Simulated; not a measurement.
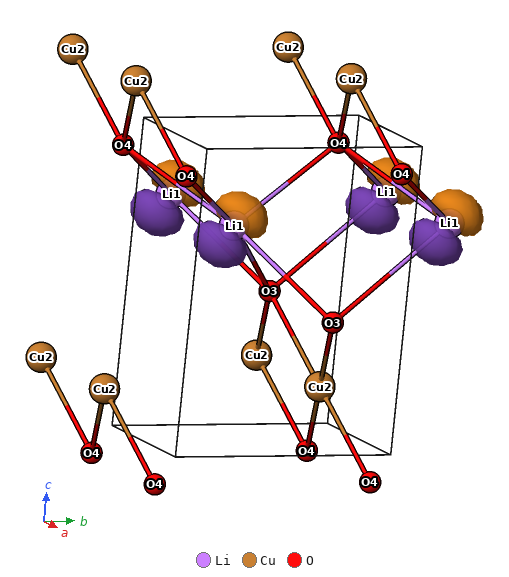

LiCuO$_{2}$: one atom of the 4-atom cell (and its periodic copies) was moved a little. Density after less density before, orange at +0.8 and purple at −0.8 e/Å³, seen slightly off an axis; cell a = 2.70 Å, b = 3.16 Å, c = 4.99 Å, α = 81.85°, β = 74.32°, γ = 64.70°. The lobes lie largely inside the PAW sphere, where the density is a smoothed one.

Space group C2/m; the calculation finds a residual pressure of about 8 GPa at this fixed cell. Effective Hubbard U: 4.0 eV on Cu d. The cell comes from a database of computed structures, not from a measurement. Not relaxed before the move (largest force component 0.5 eV/Å).

Theory: DFT PBE+U, scalar-relativistic, plane waves, PAW.

**Which atom moved, and which way?**

Li1 moved towards the orange lobe, up and to the right in the picture. In the run the shift was 0.15 Å roughly along [−2 2 1] in the axes of the cell drawn.

**How much does the computed force on the atom change?**

The force on it changes by 0.38 eV/Å along the move, against it: a stiffness of about 2.6 eV/Å² for this sublattice shift.

Time and hardware: of two timed runs behind this (inputs of 4 atoms), the shorter needed 1.8 min of wall time and the longer 3.7 min, on one thread of Arm Neoverse N1. Launch command: `dft run input.yaml --threads 1 --pin off --max-ram 2560MiB --backend cpu --events-out ev --progress --plain --runs-dir out`. The hosts were shared with other jobs. The program was a development build.
